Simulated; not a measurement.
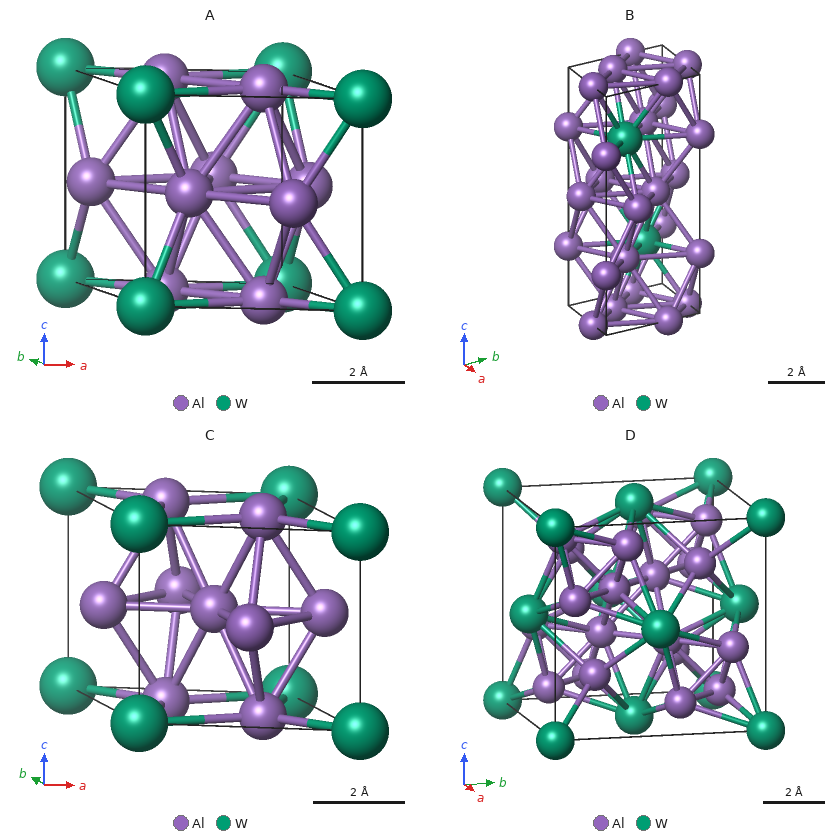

Four structures of Al5W, each relaxed to rest (conventional cells in solid outline, small ones repeated, each panel with its own scale). Method: DFT PBE, scalar-relativistic, plane waves, PAW, without spin polarisation.

Question: Give the type and space group of each panel.

Answer: A: 6 atoms a cell on a primitive hexagonal lattice, P-62m; B: 12 atoms a cell on a primitive hexagonal lattice, P6_322; C: CaCu₅ type, P6/mmm; D: 24 atoms a cell on a face-centred cubic lattice, F-43m.

Question: Rank them by energy, lowest first.

Answer: B, then A (+124 meV/atom), D (+216 meV/atom) and C (+623 meV/atom), energies at zero smearing.

Question: Collect the results in a table.

Answer:
| panel | structure | E − E(lowest) (meV/atom) | volume (Å³/atom) | gap (eV) |
| --- | --- | --- | --- | --- |
| B | P6_322 | 0 | 15.5 | metal |
| A | P-62m | 124 | 15.7 | metal |
| D | F-43m | 216 | 15.4 | metal |
| C | P6/mmm | 623 | 16.3 | metal |

Some of these may be structure types tried for this composition rather than known phases, and the most stable form need not be among them. Gaps are taken on the k-mesh or band path of each run.

Time and hardware: 4 timed runs behind this (PBE cell relaxation; inputs of 6 to 12 atoms) took 27 s to 4.2 min of wall time each, on one thread of Intel Xeon Platinum 8259CL (Skylake/Cascade Lake). The hosts were shared with other jobs. The program was a development build.
